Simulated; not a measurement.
# ZrO2 (P4_2/nmc): notebook

One crystal, ZrO2, is run at these levels: PBE; tasks: band structure.

Everything below comes from runs of the program. Logs are shortened: lines on timing, memory, paths and dates and some standing lists are left out, and cuts for length are marked.

## (1) Starting point

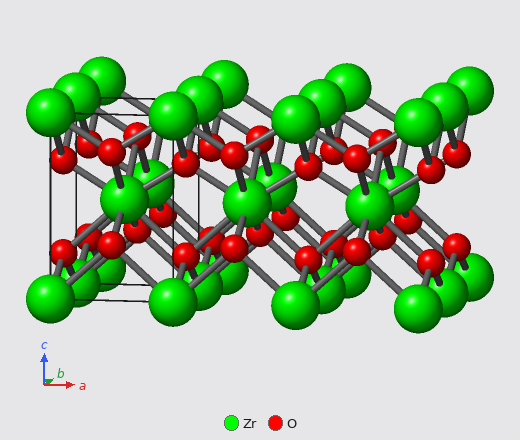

The structure, seen slightly off an axis (zirconium green, oxygen red).

## (2) Band structure, PBE, 10.28 Å³/atom

input.yaml reads:

```yaml
crystal:
  lattice:
    - [3.452256, 0.0, 0.0]
    - [0.0, 3.452256, 0.0]
    - [0.0, 0.0, 5.177]
  atoms:
    - { symbol: Zr, position: [0.5, 0.5, 0.5] }
    - { symbol: Zr, position: [0.0, 0.0, 0.0] }
    - { symbol: O, position: [0.5, 0.0, 0.797] }
    - { symbol: O, position: [0.5, 0.0, 0.297] }
    - { symbol: O, position: [0.0, 0.5, 0.703] }
    - { symbol: O, position: [0.0, 0.5, 0.203] }
hamiltonian:
  xc: pbe
  pseudopotentials: { kind: paw }
kpoints:
  mp_grid: { grid: [7, 7, 5] }
  band_path:
    path:
      - [[0.0, 0.0, 0.0], [0.0, 0.5, 0.0], [0.5, 0.5, 0.0], [0.0, 0.0, 0.0], [0.0, 0.0, 0.5], [0.0, 0.5, 0.5], [0.5, 0.5, 0.5], [0.0, 0.0, 0.5]]
      - [[0.0, 0.5, 0.0], [0.0, 0.5, 0.5]]
      - [[0.5, 0.5, 0.0], [0.5, 0.5, 0.5]]
    npoints: 14
scf:
  occupations: { method: fermi_dirac, width: 0.05 }
  n_extra_bands: 15
output:
  forces: true
  stress: true
  eigenvalues: true
  fatbands: true
```

Potentials or basis: built-in PAW.

On the command line:

```bash
> dft run input.yaml --threads 2 --pin off --max-ram 5632MiB --backend cpu --events-out ev --progress --plain --runs-dir out
```

Standard output:

```text
Warning: RAYON_NUM_THREADS=2 ignored (pool sized by the plan → 2); use --threads N
scf.n_extra_bands = 15 over 24 filled bands (N_el = 48.0): the run solves 39 bands
Engine: dft, aarch64-unknown-linux-gnu
Pseudopotentials: kind: paw
Pseudopotential: Zr, paw, valence charge 12, recommended cutoff 420 eV (normal), Zr.paw
Pseudopotential: O, paw, valence charge 6, recommended cutoff 420 eV (normal), O.paw
Functional definition: PBE
  parameter kappa = 0.804
  parameter beta = 0.06672455060314922
  exchange = pbe_x(kappa = kappa, mu = beta*pi^2/3)
  correlation = pbe_c(beta = beta)
Crystal: 6 atoms, lattice volume = 61.700 Å³
Basis set: ecut = 420 eV, 1221 PW (Γ), exchange–correlation on 48×48×72 points (8 copies of the dense FFT grid, shifted against one another)
Bands: 39, of which v1, the nominal top of the filled ones, is band 24 counted from 1 (23 counted from 0)
Symmetry: 16 space group operations
Space group: P42/nmc (ITA 137), of the structure as read, at distance tolerance 4.0e-5 Å
k-points: 30 of 245
Non-local potential: Zr, projectors of the file, l = 0: 3, l = 1: 2, l = 2: 2, l = 3: 2
Non-local potential: O, projectors of the file, l = 0: 2, l = 1: 2, l = 2: 1
PAW form: soft (Blöchl's): semilocal exchange-correlation on the pseudo side does not see the compensation charge
PAW one-centre angular grid: Zr, 590 points (default); XC on 64 Gauss nodes
PAW one-centre angular grid: O, 110 points (default); XC on 64 Gauss nodes
Initial density: superposition of atomic densities (neutral atoms: chi_scale 0, normalization atom), corrected by the library's trained network
Initial wavefunctions: pseudopotential atomic-orbital guess
Functional: x = pbe(κ = 0.804, μ = 0.2195149727645171), c = pbe(β = 0.06672455060314922)
SCF iter   1: F=—  HF=-10647.164567 eV  |F-HF|=—  |Δ(HF+E_count)|=         —  Δρ=3.76e-3  dr2=2.02e-3  ethr=1.77e-3  ⟨swp⟩=5.8  Hψ=5179  notcnv=0  defer=20
preconditioner: auto → Resta (q_TF=auto, 2.616 Å⁻¹)  ε∞=3.3  [insulator: Δε(μ)=4.443 eV  Ē_g=20.870 eV  σ=0.050 eV  W_gap=1.00  n_scr=20 (ndim 8)  ℏωp=31.4 eV  f_vac=0.010  D(μ)=0.00/eV (n_scr^D=0)  ε∞_Penn≈3.3]
SCF iter   2: F=—  HF=-10647.164687 eV  |F-HF|=—  |Δ(HF+E_count)|=   1.20e-4  Δρ=1.91e-3  dr2=5.36e-4  ethr=4.21e-6  ⟨swp⟩=2.2  Hψ=1850  notcnv=0  defer=60
SCF iter   3: F=—  HF=-10647.165011 eV  |F-HF|=—  |Δ(HF+E_count)|=   3.24e-4  Δρ=3.26e-4  dr2=4.56e-5  ethr=1.12e-6  ⟨swp⟩=2.4  Hψ=1481  notcnv=0  defer=60
SCF iter   4: F=—  HF=-10647.164881 eV  |F-HF|=—  |Δ(HF+E_count)|=   1.29e-4  Δρ=9.37e-5  dr2=3.75e-6  ethr=9.50e-8  ⟨swp⟩=2.0  Hψ=1324  notcnv=0  defer=60
SCF iter   5: F=—  HF=-10647.164884 eV  |F-HF|=—  |Δ(HF+E_count)|=   2.35e-6  Δρ=2.75e-5  dr2=4.10e-7  ethr=7.82e-9  ⟨swp⟩=2.0  Hψ=1242  notcnv=0  defer=60
SCF iter   6: F=-10647.164884 eV  HF=-10647.164884 eV  |F-HF|=6.37e-9  |Δ(HF+E_count)|=   2.21e-7  Δρ=1.10e-5  dr2=4.99e-8  ethr=2.08e-10  ⟨swp⟩=8.9  Hψ=5606  notcnv=0
SCF 1 converged in 6 iterations: F = -10647.164884 eV  dr2 = 4.99e-8
NSCF: frozen V_eff on 129 k-points
SCF converged after 6 iterations
Free energy (F): -10647.164884 eV
Harris-Foulkes:  -10647.164884 eV  (|F-HF|=6.37e-9)
Internal energy: -10647.164884 eV  (E = F + TS)
E sigma→0 (E₀):  -10647.164884 eV
Fermi energy:    14.977248 eV
--- Per-component energies (eV) ---
  E_band       = -72.003196
  E_kinetic    = 1393.211939
  E_local      = -2203.597388  (includes V_loc(G=0)·N_el)
  E_nonlocal   = 343.822919
  E_hartree    = 734.142028
  E_xc         = -628.286726
  E_vxc        = -771.588396  (∫ρ·V_xc dr)
  E_paw        = -6539.668652  (= ΣΔE_a)
  E_vpaw       = -302.139067  (= ΣTr[D̂ρ^β])
  E_aug_tail   = 0.009885  (compensation charges beyond the density's cutoff)
  E_ewald      = -3746.798889
  E_smearing   = -0.000000  (= −TS)
  E_closure    = 0.000000  (closes the sum)
  Σ components = -10647.164884   (vs F -10647.164884, Δ=0.00e0)
--- Forces (eV/Å), atoms counted from 1 ---
  atom   1  Zr     0.00000000     0.00000000    -0.00000000
  atom   2  Zr    -0.00000000     0.00000000     0.00000000
  atom   3  O      0.00000000     0.00000000    -0.26827073
  atom   4  O     -0.00000000     0.00000000    -0.26827073
  atom   5  O     -0.00000000     0.00000000     0.26827073
  atom   6  O      0.00000000     0.00000000     0.26827073
  max |Σ_I F_I| component: 1.11e-16 eV/Å
--- Stress (GPa, compression-positive) ---
       36.013020       0.000000      -0.000000
        0.000000      36.013020       0.000000
       -0.000000       0.000000      19.281462
  P = ⅓ Tr σ = 30.4358 GPa (304.358 kbar)
--- Band table (eV; the first three rows and the last of 30) ---
  k-point 0: bands = ["-34.3493", "-34.2690", "-13.2653", "-12.4425", "-12.4425", "-12.2782", "-12.2429", "-12.2429", "-5.2998", "-3.8290", "-2.9781", "-2.8128", "7.2867", "7.5324", "7.6656", "7.6656", "10.1104", "10.1104", "11.3829", "11.3829", "11.6719", "12.2116", "12.6296", "12.6296", "17.1363", "17.5027", "18.0366", "18.3999", "19.5843", "20.2213", "21.4020", "21.4020", "23.4325", "23.4325", "23.7262", "26.8840", "27.5517", "28.0125", "28.8892"]
  k-point 1: bands = ["-34.3417", "-34.2767", "-13.1853", "-12.4239", "-12.4239", "-12.3911", "-12.2622", "-12.2622", "-5.0833", "-3.7414", "-3.2341", "-2.9043", "7.6030", "7.8057", "7.8057", "7.9208", "9.6192", "9.6192", "11.0525", "11.6357", "11.7816", "11.7816", "12.6563", "12.6563", "17.2387", "17.6592", "18.1423", "18.2560", "20.1356", "20.7366", "21.4681", "21.4681", "23.0965", "23.0965", "23.4603", "24.8731", "27.9255", "29.2006", "29.2006"]
  k-point 2: bands = ["-34.3217", "-34.2969", "-12.9644", "-12.6636", "-12.3750", "-12.3750", "-12.3122", "-12.3122", "-4.5240", "-3.8284", "-3.5006", "-3.1785", "8.2112", "8.2112", "8.4940", "8.8609", "8.8609", "8.9502", "9.7642", "10.3303", "12.2131", "12.2131", "12.6982", "12.6982", "17.5219", "17.9074", "18.0020", "18.2175", "21.2778", "21.7288", "21.7288", "21.8996", "22.4265", "22.4265", "22.5664", "23.1692", "28.1936", "29.1353", "29.8453"]
  k-point 29: bands = ["-34.2531", "-34.2519", "-13.0888", "-13.0696", "-12.9077", "-12.8720", "-12.4460", "-12.4428", "-3.4108", "-3.3732", "-3.1043", "-3.0396", "7.8044", "7.8732", "8.6616", "8.7679", "10.1265", "10.3409", "10.5569", "10.8086", "11.6212", "11.6702", "12.5858", "12.6491", "18.2826", "18.3116", "18.4854", "18.5267", "20.0527", "20.1913", "20.2176", "20.2999", "21.6159", "21.6578", "26.0090", "26.2091", "29.3436", "29.4372", "29.8636"]
```

Wall time 7.5 s (2 threads of Arm Neoverse V2, shared host); peak memory 0.39 GiB.

Results:

```
Free energy             : -10647.1649 eV
Pressure                : 30.4 GPa
Largest force           : 0.268 eV/Å
Band gap on the k mesh  : 4.44 eV, indirect (least direct gap 4.51 eV)
Band gap along the path : 4.36 eV, indirect (least direct gap 4.51 eV)
```

Caveat: the k mesh misses the band edges, so the gap on the mesh is wider than the one along the path; the pressure holds a Pulay correction of +0.8 GPa for the finite cutoff.

## (3) Band structure, PBE, 10.72 Å³/atom

input.yaml: that of step 2 with these lines changed.

```diff
@@ -2,4 +2,4 @@
   lattice:
-    - [3.452256, 0.0, 0.0]
-    - [0.0, 3.452256, 0.0]
+    - [3.524178, 0.0, 0.0]
+    - [0.0, 3.524178, 0.0]
     - [0.0, 0.0, 5.177]
@@ -16,3 +16,3 @@
 kpoints:
-  mp_grid: { grid: [7, 7, 5] }
+  mp_grid: { grid: [6, 6, 5] }
   band_path:
@@ -30,2 +30,2 @@
   eigenvalues: true
-  fatbands: true
+  fatbands: false
```

Potentials or basis: built-in PAW.

On the command line:

```bash
> dft run input.yaml --threads 2 --pin off --max-ram 5632MiB --backend cpu --events-out ev --progress --plain --runs-dir out
```

Wall time 5.1 s (2 threads of Arm Neoverse V2, shared host); peak memory 0.39 GiB.

It converged, with:

```yaml
Free_energy: -10647.6080 eV
Pressure: 16.7 GPa
Largest_force: 0.099 eV/Å
Band_gap_on_the_k_mesh: 4.22 eV, indirect (least direct gap 4.32 eV)
Band_gap_along_the_path: 4.21 eV, indirect (least direct gap 4.32 eV)
```

Caveat: the pressure holds a Pulay correction of +0.8 GPa for the finite cutoff.
